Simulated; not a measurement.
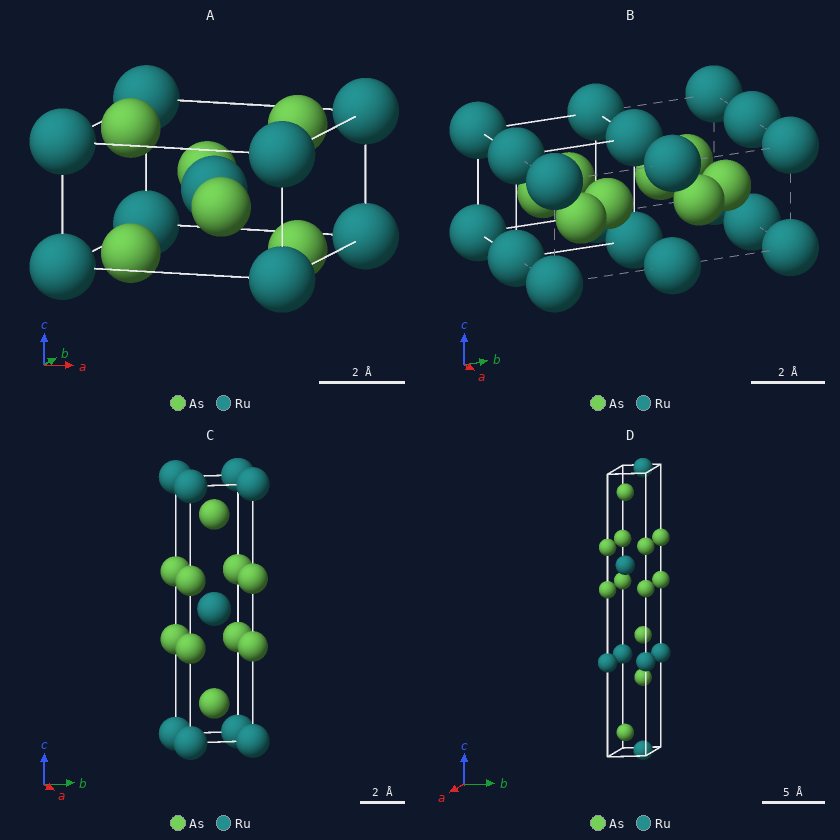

Four structures of As$_{2}$Ru, each relaxed to rest (conventional cells in solid outline, small ones repeated, each panel with its own scale). Method: DFT PBE, scalar-relativistic, plane waves, PAW, without spin polarisation.

What are the structures shown?

Answer. A: 6 atoms a cell on a primitive orthorhombic lattice, Pnnm; B: AlB₂ type, P6/mmm; C: 6 atoms a cell on a body-centred tetragonal lattice, I4/mmm; D: 9 atoms a cell on a rhombohedral (trigonal R) lattice, R3m.

Rank them by energy, lowest first.

Answer. A, then D (+291 meV/atom), C (+315 meV/atom) and B (+1070 meV/atom), energies at zero smearing.

Collect the results in a table.

Answer.
| panel | structure | E − E(lowest) (meV/atom) | volume (Å³/atom) | gap (eV) |
| --- | --- | --- | --- | --- |
| A | Pnnm | 0 | 17.2 | 0.50 |
| D | R3m | 291 | 21.9 | 0.39 |
| C | I4/mmm | 315 | 17.7 | metal |
| B | P6/mmm | 1070 | 16.6 | metal |

Some of these may be structure types tried for this composition rather than known phases, and the most stable form need not be among them. Gaps are taken on the k-mesh, the band path or extra points of each run.

Timing: 4 timed runs behind this (PBE cell relaxation; inputs of 3 to 12 atoms) needed 71 s to 2.5 min of wall time each, on 1 to 2 threads of Arm Neoverse V1 or Intel Xeon Platinum 8488C (Sapphire Rapids), where recorded. Some hosts were shared, so the times are rough. The program was a development build.
